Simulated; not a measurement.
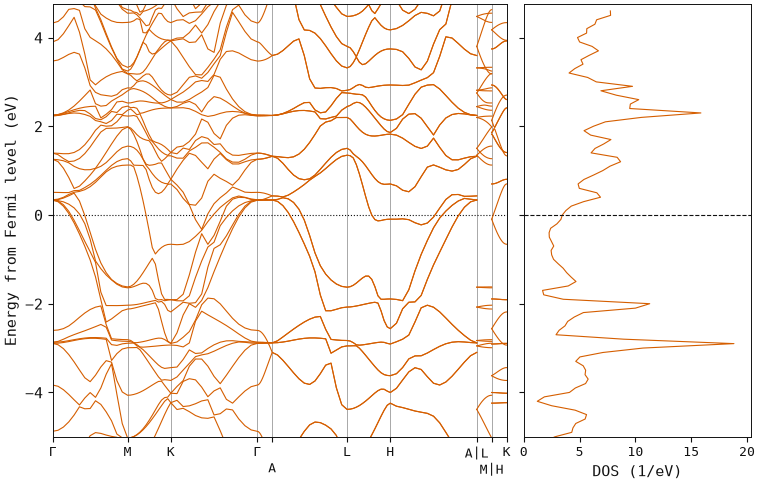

Band structure and density of states. Energies are counted from the Fermi level.

Which of these calculations gave it?
A. Ti₂SnC, space group P6_3/mmc (No. 194), 8 atoms in the cell; PBEsol
B. BeZn₁₁O₁₂, space group Cm (No. 8), 24 atoms in the cell; PBE
C. Mg₈O₇, space group P1 (No. 1), 15 atoms in the cell; PBE
D. SiO₂, space group P3_221, 9 atoms in the cell; PBE

A. A metal: 6 bands cross the Fermi level along this path. Bands cross the Fermi level on Γ–M, M–K, K–Γ, A–L, L–H, H–A and H–K, and not on Γ–A and L–M. At Γ the nearest levels lie 2.60 eV below and 0.33 eV above the Fermi level. A hexagonal (primitive) lattice: the path Γ–M–K–Γ–A–L–H–A|L–M|H–K runs through the special points of its Brillouin zone.

Level of theory: DFT PBEsol, scalar-relativistic, plane waves, PAW, no spin polarisation, 12×12×4 k mesh.

Cost: 4 timed runs behind this (inputs of 8 to 24 atoms) needed 19 to 94 s of wall time each, on 2 to 4 threads of various Arm Neoverse and Intel Xeon processors. The hosts were shared, so the times are rough. The program was a development build.
